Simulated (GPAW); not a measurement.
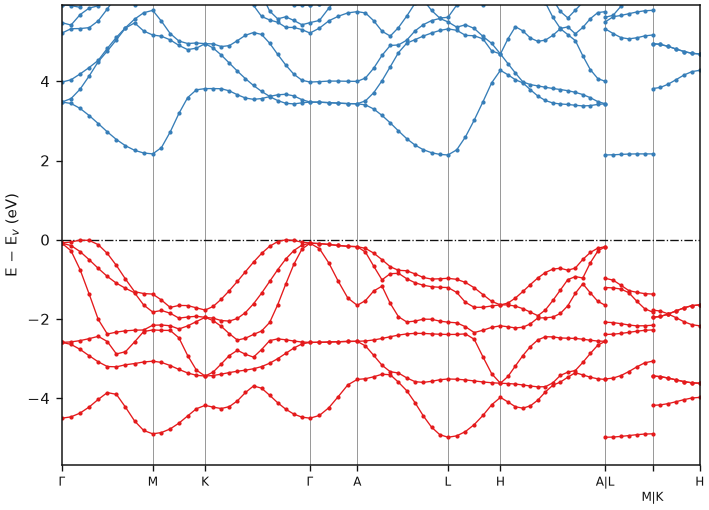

Band structure of CdI2-type HfS$_{2}$, space group P-3m1, 3 atoms in the cell (a = 3.640 Å, c = 6.056 Å (hexagonal axes)). GPAW 26.7.0; PBEsol, Hf d U = 6 eV, PAW data sets generated in the run's folder for this functional, no spin polarisation, no spin-orbit coupling, 8×8×5 k mesh, 600 eV cutoff, Fermi-Dirac smearing of 0.05 eV. Energies are counted from the top of the valence band.

A semiconductor. The gap along this path is 2.14 eV and indirect, from the valence-band top between K and Γ to the conduction-band bottom at L; the smallest direct gap is 3.06 eV, between Γ and M. At M the lowest conduction band lies only 0.03 eV higher. At Γ the top valence band lies only 0.08 eV lower. The top valence band spans 1.9 eV and the lowest conduction band 2.1 eV. The direct gaps are 3.56 eV at Γ, 3.54 eV at M and 5.92 eV at H.

Spin-orbit coupling is left out, which matters for Hf. The cell is at 6 GPa in this functional. The cell is a database's computed one.

Timing: the PBEsol+U band structure behind this (3 atoms in its input) took 3.6 min of wall time on one thread of Intel Xeon at 2.5 GHz (Skylake/Cascade Lake). The host was shared, so the time is rough.
